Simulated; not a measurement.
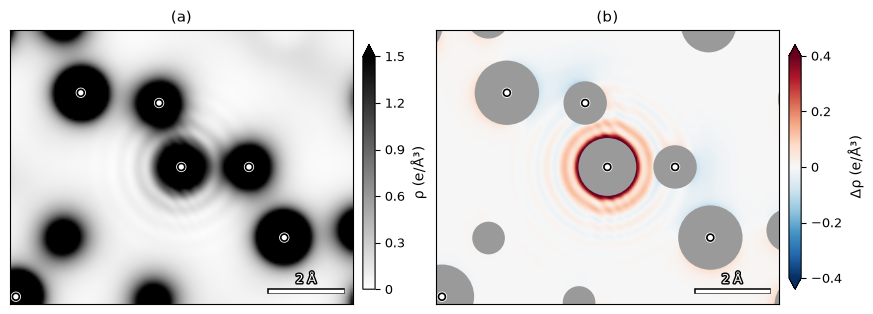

A point defect in AlIn2N3, in a 48-site supercell (relaxed): (a) valence pseudo-density and (b) its difference from the perfect crystal, on a plane through the defect site (centre) and two of its neighbours; periodic copies of the defect may show near the edges. Circles mark nuclei; grey discs cover the cores in (b).

Host space group Cmc2_1; k mesh 2×2×2, Gaussian smearing of 0.05 eV; spin-polarised. The host cell comes from a database of computed structures, not from a measurement. Periodic copies of the defect are only 8.1 Å apart, so its states may overlap. The defect started at one place with small seeded moments; other sites and spin states weren't tried.

These are results of DFT PBE, scalar-relativistic, plane waves, PAW, not measurements.

Question: Which defect is it: Ge on an aluminium site, an indium vacancy or an aluminium vacancy?

Answer: Ge on an aluminium site: the site holds an atom whose density differs from that of its host twins. Counted by group (filled d shells left out), the cell holds 1 valence electron more than the perfect one, and no moment. The electron count is odd, yet no moment remains: both spins share partly filled bands (by smearing, or filled at some k-points only), which isn't shown to be the ground state.

Time and hardware: 3 timed runs behind this (inputs of 48 atoms) needed 16 s to 4.5 min of wall time each, on 4 threads of AMD EPYC 7R43 (Zen 3). Launch command: `dft run input.yaml --threads 4 --pin off --max-ram 10240MiB --backend cpu --events-out ev --progress --plain --runs-dir out`. The machines were shared, so the times are rough. The program was a development build.
